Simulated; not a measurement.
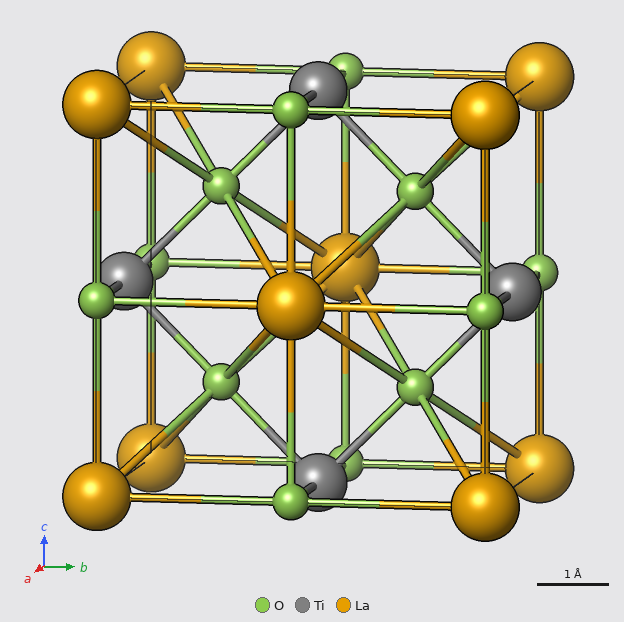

Drawn in the ball-and-stick manner and seen slightly off an axis. Atoms at the boundary of the cell (the run's own, in a reduced setting) (the box) are drawn once for each face, edge or corner they touch.

```
CELL_PARAMETERS angstrom
0.00000 3.94787 0.00000
3.94787 0.00000 3.94787
3.94787 0.00000 -3.94787
ATOMIC_POSITIONS crystal
O 0.50000 0.25000 0.25000
O 0.50000 0.75000 0.75000
O 0.50000 0.25000 0.75000
O 0.50000 0.75000 0.25000
O 0.00000 0.00000 0.50000
O 0.00000 0.50000 0.00000
Ti 0.50000 0.00000 0.50000
Ti 0.50000 0.50000 0.00000
La 0.00000 0.00000 0.00000
La 0.00000 0.50000 0.50000
```

Computational set-up: unnamed code, DFT, PAW plane waves, PBE+U, a kinetic-energy cutoff of 420 eV, k-points about 0.28 Å⁻¹ apart, Fermi-Dirac smearing of 0.1 eV, U = 3.43 eV and J = 0.55 eV on Ti d, collinear spins.

**What magnetic order and moments does the run give?**

In the lowest state found: ferromagnetic (within this cell). Site moments: 2 Ti +0.5 μB. The net spin moment of the whole cell is 1.8 μB, including what lies between the atoms and on sites without an arrow.

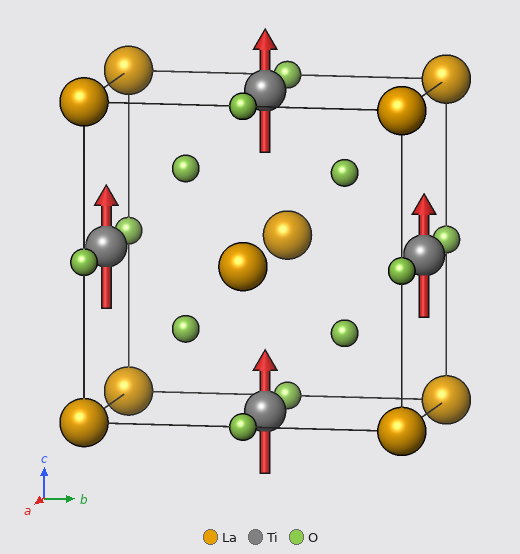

Arrows are the site magnetic moments above 0.25 μB (those induced on non-metal atoms are left out); longer means larger, and red and blue are up and down (without spin-orbit coupling the axis itself is arbitrary).

Provenance: a structure as deposited in the Crystallography Open Database, scaled to 102.2 % of the listed volume; not relaxed. It went into a calculation with the program.

Timing: the run behind this (10 atoms in its input) took 2.7 min of wall time on 2 threads (processor not recorded). The program was a development build.
